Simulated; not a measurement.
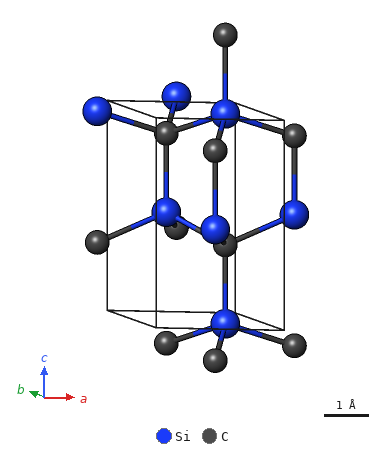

This ball-and-stick model is shown slightly off an axis. Thin lines show the conventional unit cell, with boundary atoms drawn in all their periodic places. The first bonded neighbours in the surrounding cells are also shown.

SiC, wurtzite, space group P6_3mc (No. 186), a = 2.943 Å, b = 2.943 Å, c = 4.830 Å, α = 90.00°, β = 90.00°, γ = 120.00°. Starting structure: a structure listed in the Materials Project. The cell was then strained or its atoms displaced on purpose. It was run through an electronic-structure code as a DFT input.

This one geometry was computed with an electronic-structure code (DFT, plane waves, PAW) at three levels of theory: r2SCAN, PBE and HSE06. It was relaxed with r2SCAN and then strained.

Question: Which level gives the highest pressure at this volume, and what does that say about its equilibrium volume?

Answer: Highest: PBE (42.2 GPa), which points to the largest equilibrium volume. Lowest, with the smallest volume: HSE06 (37.8 GPa). Levels within 0.5 GPa of each other can't be told apart.

Question: How does the band gap change with the level of theory?

Answer: PBE: a gap of 2.02 eV, indirect; r2SCAN: a gap of 2.44 eV, indirect; HSE06: a gap of 2.94 eV, indirect.

Question: Collect the results in a table.

Answer:
| level | cutoff (eV) | k-mesh of the run's cell | gap (eV) | pressure (GPa) |
| --- | --- | --- | --- | --- |
| r2SCAN | 500 | 12×12×6 | 2.44 | 38.9 |
| PBE | 420 | 12×12×6 | 2.02 | 42.2 |
| HSE06 | 420 | 6×6×4 | 2.94 | 37.8 |

Gaps are taken on the k-mesh, the band path or extra points of each run.

Wall-clock times with 4 atoms in the input: PBE single point, 1.5 s; r2SCAN single point, 3 s; HSE06 single point, 17 s. They ran on 4 threads of Arm Neoverse V1. Launch command: `dft run input.yaml --threads 4 --pin off --max-ram 5529MiB --backend cpu --events-out ev --progress --plain --runs-dir out`. Each time covers all that its run computed. The hosts were shared, so the times are rough. The program was a development build.
